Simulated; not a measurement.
Consider Al₃Ni₂.

```
CELL_PARAMETERS angstrom
3.92146 0.00000 0.00000
-1.96073 3.39608 0.00000
0.00000 0.00000 4.75820
ATOMIC_POSITIONS crystal
Al 0.00000 0.00000 0.00000
Al 0.33333 0.66667 0.64603
Al 0.66667 0.33333 0.35397
Ni 0.33333 0.66667 0.14744
Ni 0.66667 0.33333 0.85256
```

Space group P-3m1; a structure from a database of computed crystals, not necessarily the ambient phase; changed on purpose from its base cell (equal strain along all axes, cell held, atoms relaxed: -3.0 %); computed pressure about 15 GPa in this cell; computed without spin polarisation.

Theory: DFT PBE, scalar-relativistic, plane waves, PAW.

### What can the converged valence pseudo-density and electron localisation function tell about the bonding?

Al–Ni (2.39 Å): ρ is about 0.35 e/Å³ halfway; the ELF is about 0.40 at the midpoint.

### Does the calculation make it a metal, or give it a gap?

It has no gap at the Fermi level at this level of theory.

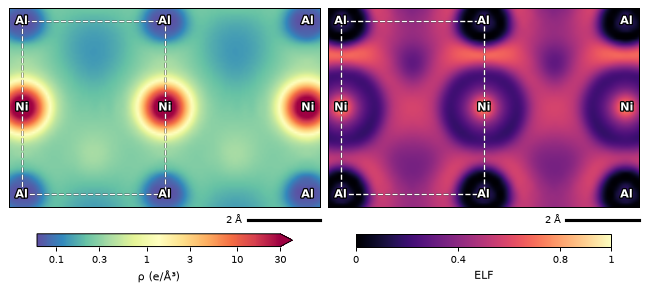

Computed valence pseudo-density and electron localisation function on the (010) plane of the conventional cell, in this order. 

The PBE relaxation behind this (5 atoms in its input) took 20 s (wall time) on one thread of Intel Xeon 6975P-C (Granite Rapids), with a peak memory of 0.5 GiB. Launch command: `dft run input.yaml --threads 1 --pin off --max-ram 2560MiB --backend cpu --events-out ev --progress --plain --runs-dir out`. The host was shared, so the time is rough. The program was a development build.
